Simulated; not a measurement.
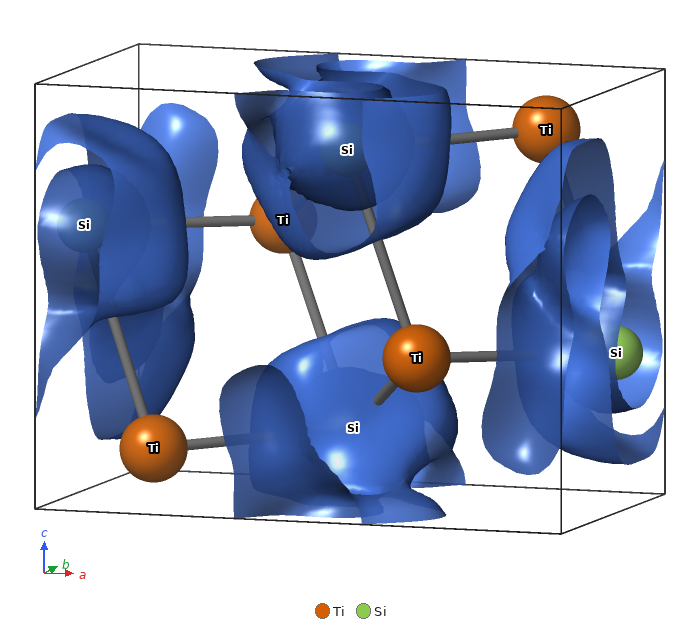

The picture shows: TiSi. Isosurface of the ELF at 0.65 (blue), seen slightly off an axis. Only the valence region is drawn (cores and ρ < 0.01 e/Å³ removed). Sticks mark near contacts.

Space group Pnma; a cell that goes back to a database of computed crystals (as listed there, or changed since), not necessarily the ambient phase; computed without spin polarisation.

Theory: DFT PBEsol, scalar-relativistic, plane waves, PAW.

In a PAW calculation such maps are meaningful between the atoms, not at the nuclei.

Question: Identify the bonds, lone pairs and shells in this picture.

Answer: The ELF exceeds this value in channels that run through the cell in one direction, counted in one cell of 8 atoms. Regions shared between cells count once.

Values along some short contacts:
Si–Si (2.39 Å): the ELF peaks at about 0.75 between the atoms. Ti–Si (2.54 Å): the ELF peaks at about 0.75 in the valence shell of Si, 0.9 Å from its nucleus, and is about 0.35 at the midpoint.

Question: Metal or insulator at this level of theory?

Answer: It is gapless in this calculation (a metal or semimetal).

Timing: the PBEsol single point behind this (8 atoms in its input) took 25 s (wall time) on 2 threads of Arm Neoverse V1, with a peak memory of 0.65 GiB. Launch command: `dft run input.yaml --threads 2 --pin off --max-ram 5120MiB --backend cpu --events-out ev --progress --plain --runs-dir out`. The host was shared with other jobs. The program was a development build.
